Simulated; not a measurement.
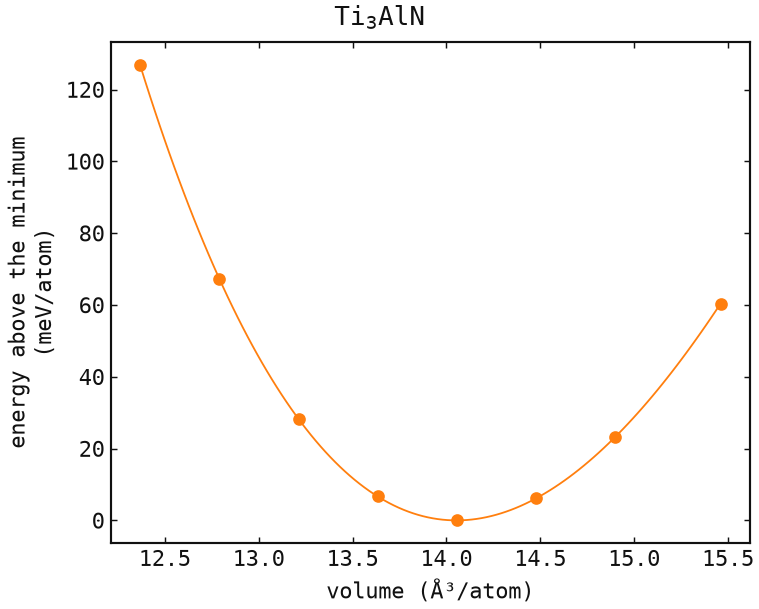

The plot gives the computed energy above the minimum against volume for Ti₃AlN, space group Pm-3m (No. 221).

The given structure:
```xyz
5
Lattice="4.1267 0.0000 0.0000 0.0000 4.1267 0.0000 0.0000 0.0000 4.1267" Properties=species:S:1:pos:R:3 pbc="T T T"
Ti    2.0633    0.0000    2.0633
Ti    2.0633    2.0633    0.0000
Ti    0.0000    2.0633    2.0633
Al    0.0000    0.0000    0.0000
N     2.0633    2.0633    2.0633
```

Calculation: third-order Birch-Murnaghan fit to density functional energies at scaled volumes of the given relaxed cell, shape and atoms relaxed at each volume (as far as symmetry leaves them free); energies count from the fitted minimum; plane waves with PAW datasets, Γ-centred k mesh. Level: PBE, no spin polarisation.

- wave cutoff: 420 eV
- k mesh: 10×10×10
- occupations: Gaussian
- smearing width: 0.1 eV

From this curve and the settings, what does the calculation give for the pressure at the same points?

The pressure falls from 26.90 GPa at volume 12.368 Å³/atom to −12.63 GPa at 15.460 Å³/atom, and changes sign near 14.06 Å³/atom.

```tsv
volume (Å³/atom)	pressure (GPa)
12.368	26.90
12.790	18.54
13.212	11.38
13.633	5.26
14.055	0.01
14.477	-4.49
14.898	-8.34
15.460	-12.63
```

Wall time of the runs with 5 atoms in the input, where recorded: PBE single point (7 runs), 1.5 to 2.3 s each; PBE cell relaxation, 8.1 s. They ran on one thread of AMD EPYC 9R45 (Zen 5). Each time covers all that its run computed. The hosts were shared with other jobs. The program was a development build.
